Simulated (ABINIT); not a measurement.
# Optical-spectrum calculation, with input and output: Te (part 2 of 2)

Continued. System: Te (3 atoms in the cell). Method: Kohn-Sham DFT of a periodic cell, LDA, PseudoDojo NC SR LDA v0.4.1 standard, no spin polarisation (ABINIT 10.8.3); cutoff 952.4 eV, 8×8×6 k-mesh, fixed occupations. The structure derives from an entry of the Crystallography Open Database.

Geometry of the input (Å; fractional positions):
```
4.4540  0.0000  0.0000
-2.2270  3.8573  0.0000
0.0000  0.0000  5.9240
Te 0.7310  0.7310  0.0000
Te -0.0000  0.2690  0.6667
Te 0.2690  0.0000  0.3333
```

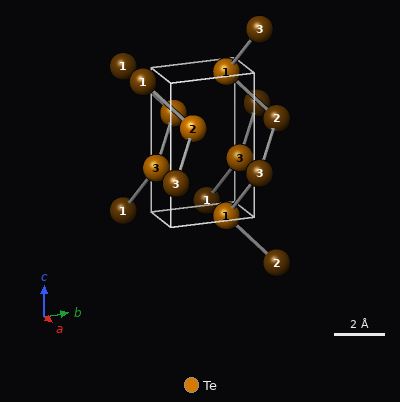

The structure (ball-and-stick view of the cell of the calculation, seen slightly off an axis; neighbours outside the cell are drawn fainter; atoms are numbered from 1 in the order of the input). An atom can appear more than once, as a periodic image.

Output, continued:
```
     iter   Etot(hartree)      deltaE(h)  residm     vres2
 ETOT  1  -311.78241836299    -3.118E+02 1.311E+00 1.580E+01
 ETOT  2  -313.88315621146    -2.101E+00 4.852E-02 2.697E+01
 ETOT  3  -313.89183151602    -8.675E-03 7.595E-03 4.627E+00
 ETOT  4  -313.89285989797    -1.028E-03 1.605E-04 5.530E-01
 ETOT  5  -313.89297916921    -1.193E-04 2.448E-05 2.847E-02
 ETOT  6  -313.89298569219    -6.523E-06 3.852E-06 5.626E-03
 ETOT  7  -313.89298698727    -1.295E-06 8.019E-07 1.276E-04
 ETOT  8  -313.89298705172    -6.445E-08 9.091E-08 1.926E-06
 ETOT  9  -313.89298705757    -5.855E-09 2.178E-08 9.780E-08
 ETOT 10  -313.89298705841    -8.371E-10 2.563E-09 1.130E-09
 ETOT 11  -313.89298705854    -1.237E-10 5.957E-10 2.032E-10
 ETOT 12  -313.89298705855    -1.660E-11 7.341E-11 4.580E-11
 ETOT 13  -313.89298705856    -4.832E-12 1.678E-11 4.290E-12
 ETOT 14  -313.89298705855     1.535E-12 2.120E-12 2.220E-13

 At SCF step   14       vres2   =  2.22E-13 < tolvrs=  1.00E-12 =>converged.

 Cartesian components of stress tensor (hartree/bohr^3)
  sigma(1 1)=  7.11480075E-05  sigma(3 2)=  0.00000000E+00
  sigma(2 2)=  7.11480068E-05  sigma(3 1)=  0.00000000E+00
  sigma(3 3)=  6.61707133E-05  sigma(2 1)=  7.61960213E-14

--- !ResultsGS
iteration_state: {dtset: 1, }
comment   : Summary of ground state results
lattice_vectors:
- [  8.4168402,   0.0000000,   0.0000000, ]
- [ -4.2084201,   7.2891974,   0.0000000, ]
- [  0.0000000,   0.0000000,  11.1947376, ]
lattice_lengths: [   8.41684,    8.41684,   11.19474, ]
lattice_angles: [ 90.000,  90.000, 120.000, ] # degrees, (23, 13, 12)
lattice_volume:   6.8681964E+02
convergence: {deltae:  1.535E-12, res2:  2.220E-13, residm:  2.120E-12, diffor: null, }
etotal    :  -3.13892987E+02
entropy   :   0.00000000E+00
fermie    :   1.56180544E-01
cartesian_stress_tensor: # hartree/bohr^3
- [  7.11480075E-05,   7.61960213E-14,   0.00000000E+00, ]
- [  7.61960213E-14,   7.11480068E-05,   0.00000000E+00, ]
- [  0.00000000E+00,   0.00000000E+00,   6.61707133E-05, ]
pressure_GPa:  -2.0444E+00
xred      :
- [  7.3100E-01,   7.3100E-01,   0.0000E+00, Te]
- [ -1.1460E-17,   2.6900E-01,   6.6667E-01, Te]
- [  2.6900E-01,   0.0000E+00,   3.3333E-01, Te]
cartesian_forces: # hartree/bohr
- [ -1.01620398E-03,  -1.76011693E-03,   5.13125902E-28, ]
- [ -1.01620398E-03,   1.76011693E-03,  -1.02625180E-27, ]
- [  2.03240797E-03,   1.39412682E-14,   5.13125902E-28, ]
force_length_stats: {min:   2.03240797E-03, max:   2.03240797E-03, mean:   2.03240797E-03, }
...

 Integrated electronic density in atomic spheres:
 ------------------------------------------------
 Atom  Sphere_radius  Integrated_density
    1        2.00000         11.92047365
    2        2.00000         11.92047365
    3        2.00000         11.92047365
================================================================================

 ----iterations are completed or convergence reached----

 Mean square residual over all n,k,spin=   27.140E-16; max=  21.196E-13
 reduced coordinates (array xred) for    3 atoms
       0.731000000000      0.731000000000      0.000000000000
      -0.000000000000      0.269000000000      0.666666666667
       0.269000000000      0.000000000000      0.333333333333
 rms dE/dt=  9.8764E-03; max dE/dt=  8.5532E-03; dE/dt below (all hartree)
    1       0.008553226495      0.008553226495     -0.000000000000
    2       0.008553226495     -0.017106452989      0.000000000000
    3      -0.017106452989      0.008553226495     -0.000000000000

 cartesian coordinates (angstrom) at end:
    1      1.62793699887950     2.81966959369816     0.00000000000000
    2     -0.59906299960190     1.03760755226375     3.94933333066004
    3      1.19812599918957     0.00000000000000     1.97466666533002

 cartesian forces (hartree/bohr) at end:
    1     -0.00101620398309    -0.00176011692952     0.00000000000000
    2     -0.00101620398309     0.00176011692951    -0.00000000000000
    3      0.00203240796618     0.00000000000001     0.00000000000000
 frms,max,avg= 1.1734113E-03 2.0324080E-03   0.000E+00  0.000E+00  0.000E+00 h/b

 cartesian forces (eV/Angstrom) at end:
    1     -0.05225530982367    -0.09050885157751     0.00000000000000
    2     -0.05225530982367     0.09050885157679    -0.00000000000000
    3      0.10451061964735     0.00000000000072     0.00000000000000
 frms,max,avg= 6.0339234E-02 1.0451062E-01   0.000E+00  0.000E+00  0.000E+00 e/A
 length scales=  8.416840159100  8.416840159200 11.194737562300 bohr
              =  4.453999996987  4.453999997040  5.923999995990 angstroms
 Fermi (or HOMO) energy (hartree) =   0.15618   Average Vxc (hartree)=  -0.36702
 Eigenvalues (hartree) for nkpt=  45  k points:
 kpt#   1, nband= 24, wtk=  0.00521, kpt=  0.0000  0.0000  0.0833 (reduced coord)
  -1.20632   -1.20583   -1.20430   -1.20426   -1.20405   -1.20165   -1.19965   -1.19962
  -1.19953   -1.19860   -1.19852   -1.19849   -1.19784   -1.19697   -1.19694   -0.33831
  -0.23614   -0.20167    0.05182    0.05413    0.06724    0.10217    0.10322    0.13258
 prteigrs : prtvol=0 or 1, do not print more k-points.

--- !EnergyTerms
iteration_state     : {dtset: 1, }
comment             : Components of total free energy in Hartree
kinetic             :  1.70355637895090E+02
hartree             :  8.05046209298025E+01
xc                  : -7.27424845290065E+01
Ewald energy        : -1.76407555340351E+02
psp_core            :  7.58037169843778E+00
local_psp           : -2.36502061142333E+02
non_local_psp       : -8.66815165701945E+01
total_energy        : -3.13892987058555E+02
total_energy_eV     : -8.54146331075505E+03
band_energy         : -3.68383412333082E+01
...

 Cartesian components of stress tensor (hartree/bohr^3)
  sigma(1 1)=  7.11480075E-05  sigma(3 2)=  0.00000000E+00
  sigma(2 2)=  7.11480068E-05  sigma(3 1)=  0.00000000E+00
  sigma(3 3)=  6.61707133E-05  sigma(2 1)=  7.61960213E-14

-Cartesian components of stress tensor (GPa)         [Pressure= -2.0444E+00 GPa]
- sigma(1 1)=  2.09324665E+00  sigma(3 2)=  0.00000000E+00
- sigma(2 2)=  2.09324663E+00  sigma(3 1)=  0.00000000E+00
- sigma(3 3)=  1.94680960E+00  sigma(2 1)=  2.24176434E-09

================================================================================
== DATASET  2 ==================================================================

--- !DatasetInfo
iteration_state: {dtset: 2, }
dimensions: {natom: 3, nkpt: 45, mband: 40, nsppol: 1, nspinor: 1, nspden: 1, mpw: 6822, }
cutoff_energies: {ecut:  35.0, pawecutdg:  -1.0, }
electrons: {nelect:   4.80000000E+01, charge:   0.00000000E+00, occopt:   1.00000000E+00, tsmear:   1.00000000E-02, }
meta: {optdriver: 0, ionmov: 0, optcell: 0, iscf: -2, paral_kgb: 0, }
...

 mkfilename : getden/=0, take file _DEN from output of DATASET   1.

 Exchange-correlation functional for the present dataset will be:
  LDA: Perdew-Wang 92 LSD fit to Ceperley-Alder data - ixc=7
  J.P.Perdew and Y.Wang, PRB 45, 13244 (1992)

 Real(R)+Recip(G) space primitive vectors, cartesian coordinates (Bohr,Bohr^-1):
 R(1)=  8.4168402  0.0000000  0.0000000  G(1)=  0.1188094  0.0685947  0.0000000
 R(2)= -4.2084201  7.2891974  0.0000000  G(2)=  0.0000000  0.1371893  0.0000000
 R(3)=  0.0000000  0.0000000 11.1947376  G(3)=  0.0000000  0.0000000  0.0893277
 Unit cell volume ucvol=  6.8681964E+02 bohr^3
 Angles (23,13,12)=  9.00000000E+01  9.00000000E+01  1.20000000E+02 degrees

 getcut: wavevector=  0.0000  0.0000  0.0000  ngfft=  48  48  60
         ecut(hartree)=     35.000   => boxcut(ratio)=   2.01251
--------------------------------------------------------------------------------

================================================================================
 Non-SCF case, kpt    1 (  0.00000  0.00000  0.08333), residuals and eigenvalues=
  9.47E-14  1.70E-13  1.02E-13  8.59E-14  1.14E-13  1.05E-13  1.06E-13  1.59E-13
  1.15E-13  1.21E-13  8.78E-13  8.14E-13  9.54E-14  6.44E-13  1.09E-13  2.58E-13
  3.72E-13  2.67E-13  2.05E-13  4.54E-13  2.28E-13  9.30E-13  8.17E-13  4.05E-13
  2.57E-13  1.62E-13  1.22E-13  4.84E-13  3.53E-13  9.71E-13  3.98E-13  1.69E-13
  2.16E-13  2.10E-13  9.99E-13  4.25E-13  1.04E-12  2.65E-10  3.14E-05  1.69E-04
 -1.2063E+00 -1.2058E+00 -1.2043E+00 -1.2043E+00 -1.2040E+00 -1.2016E+00
 -1.1996E+00 -1.1996E+00 -1.1995E+00 -1.1986E+00 -1.1985E+00 -1.1985E+00
 -1.1978E+00 -1.1970E+00 -1.1969E+00 -3.3831E-01 -2.3614E-01 -2.0167E-01
  5.1816E-02  5.4130E-02  6.7238E-02  1.0217E-01  1.0322E-01  1.3258E-01
  1.9717E-01  1.9795E-01  2.1826E-01  3.4038E-01  3.5557E-01  3.8254E-01
  3.8988E-01  3.9263E-01  4.0330E-01  4.2738E-01  4.3334E-01  4.6255E-01
  5.1209E-01  5.8616E-01  6.9926E-01  7.1101E-01
 prteigrs : prtvol=0 or 1, do not print more k-points.

--- !ResultsGS
iteration_state: {dtset: 2, }
comment   : Summary of ground state results
lattice_vectors:
- [  8.4168402,   0.0000000,   0.0000000, ]
- [ -4.2084201,   7.2891974,   0.0000000, ]
- [  0.0000000,   0.0000000,  11.1947376, ]
lattice_lengths: [   8.41684,    8.41684,   11.19474, ]
lattice_angles: [ 90.000,  90.000, 120.000, ] # degrees, (23, 13, 12)
lattice_volume:   6.8681964E+02
convergence: {deltae:  0.000E+00, res2:  0.000E+00, residm:  9.991E-13, diffor:  0.000E+00, }
etotal    :  -3.13892987E+02
entropy   :   0.00000000E+00
fermie    :   1.56180544E-01
cartesian_stress_tensor: null
pressure_GPa: null
xred      :
- [  7.3100E-01,   7.3100E-01,   0.0000E+00, Te]
- [ -1.1460E-17,   2.6900E-01,   6.6667E-01, Te]
- [  2.6900E-01,   0.0000E+00,   3.3333E-01, Te]
cartesian_forces: null
force_length_stats: {min: null, max: null, mean: null, }
...

 Integrated electronic density in atomic spheres:
 ------------------------------------------------
 Atom  Sphere_radius  Integrated_density
    1        2.00000         11.92047365
    2        2.00000         11.92047365
    3        2.00000         11.92047365
================================================================================

 ----iterations are completed or convergence reached----

 Mean square residual over all n,k,spin=   38.144E-14; max=  99.906E-14
 reduced coordinates (array xred) for    3 atoms
       0.731000000000      0.731000000000      0.000000000000
      -0.000000000000      0.269000000000      0.666666666667
       0.269000000000      0.000000000000      0.333333333333

 cartesian coordinates (angstrom) at end:
    1      1.62793699887950     2.81966959369816     0.00000000000000
    2     -0.59906299960190     1.03760755226375     3.94933333066004
    3      1.19812599918957     0.00000000000000     1.97466666533002
 length scales=  8.416840159100  8.416840159200 11.194737562300 bohr
              =  4.453999996987  4.453999997040  5.923999995990 angstroms
 Eigenvalues (hartree) for nkpt=  45  k points:
 kpt#   1, nband= 40, wtk=  0.00521, kpt=  0.0000  0.0000  0.0833 (reduced coord)
  -1.20632   -1.20583   -1.20430   -1.20426   -1.20405   -1.20165   -1.19965   -1.19962
  -1.19953   -1.19860   -1.19852   -1.19849   -1.19784   -1.19697   -1.19694   -0.33831
  -0.23614   -0.20167    0.05182    0.05413    0.06724    0.10217    0.10322    0.13258
   0.19717    0.19795    0.21826    0.34038    0.35557    0.38254    0.38988    0.39263
   0.40330    0.42738    0.43334    0.46255    0.51209    0.58616    0.69926    0.71101
 prteigrs : prtvol=0 or 1, do not print more k-points.

================================================================================
== DATASET  3 ==================================================================

--- !DatasetInfo
iteration_state: {dtset: 3, }
dimensions: {natom: 3, nkpt: 45, mband: 36, nsppol: 1, nspinor: 1, nspden: 1, mpw: 6822, }
cutoff_energies: {ecut:  35.0, pawecutdg:  -1.0, }
electrons: {nelect:   4.80000000E+01, charge:   0.00000000E+00, occopt:   1.00000000E+00, tsmear:   1.00000000E-02, }
meta: {optdriver: 8, wfk_task: 7, }
...

 mkfilename : getwfk/=0, take file _WFK from output of DATASET   2.

 Exchange-correlation functional for the present dataset will be:
  LDA: Perdew-Wang 92 LSD fit to Ceperley-Alder data - ixc=7
  J.P.Perdew and Y.Wang, PRB 45, 13244 (1992)

--------------------------------------------------------------------------------

 Computation of velocity matrix elements (DDK)

 Parameters extracted from the Abinit header:
    ecut:     35.0
    nkpt:    384
    mband:   40
    nsppol:  1
    nspinor: 1
    useylm:  0
    inclvkb: 2
    bmin: 1, bmax: 40
    Computing diagonal and off-diagonal matrix elements
    Between band index bmin: 1, bmax: 40

== END DATASET(S) ==============================================================
================================================================================

 -outvars: echo values of variables after computation  --------
            acell      8.4168401591E+00  8.4168401592E+00  1.1194737562E+01 Bohr
           etotal1    -3.1389298706E+02
           etotal3     0.0000000000E+00
            fcart1    -1.0162039831E-03 -1.7601169295E-03  5.1312590201E-28
                      -1.0162039831E-03  1.7601169295E-03 -1.0262518040E-27
                       2.0324079662E-03  1.3941268229E-14  5.1312590201E-28
            fcart3     0.0000000000E+00  0.0000000000E+00  0.0000000000E+00
                       0.0000000000E+00  0.0000000000E+00  0.0000000000E+00
                       0.0000000000E+00  0.0000000000E+00  0.0000000000E+00
            rprim      1.0000000000E+00  0.0000000000E+00  0.0000000000E+00
                      -5.0000000000E-01  8.6602540380E-01  0.0000000000E+00
                       0.0000000000E+00  0.0000000000E+00  1.0000000000E+00
           strten1     7.1148007471E-05  7.1148006808E-05  6.6170713255E-05
                       0.0000000000E+00  0.0000000000E+00  7.6196021315E-14
           strten3     0.0000000000E+00  0.0000000000E+00  0.0000000000E+00
                       0.0000000000E+00  0.0000000000E+00  0.0000000000E+00
           xangst      1.6279369989E+00  2.8196695937E+00  0.0000000000E+00
                      -5.9906299960E-01  1.0376075523E+00  3.9493333307E+00
                       1.1981259992E+00  0.0000000000E+00  1.9746666653E+00
             xred      7.3100000000E-01  7.3100000000E-01  0.0000000000E+00
                      -1.1460398131E-17  2.6900000000E-01  6.6666666667E-01
                       2.6900000000E-01  0.0000000000E+00  3.3333333333E-01
 Calculation completed.
```

Summary:

- outcome: converged
- space group (tolerance 0.01 Å): P3₁21 (152)
- electrons treated: 48
- free energy: −8541.4633 eV
- Fermi energy: 4.250 eV
- pressure: −2.04 GPa
- largest force (length of the vector): 0.105 eV/Å
- hardware: 1 thread of Arm Neoverse V1, 112 GiB of memory available, shared host
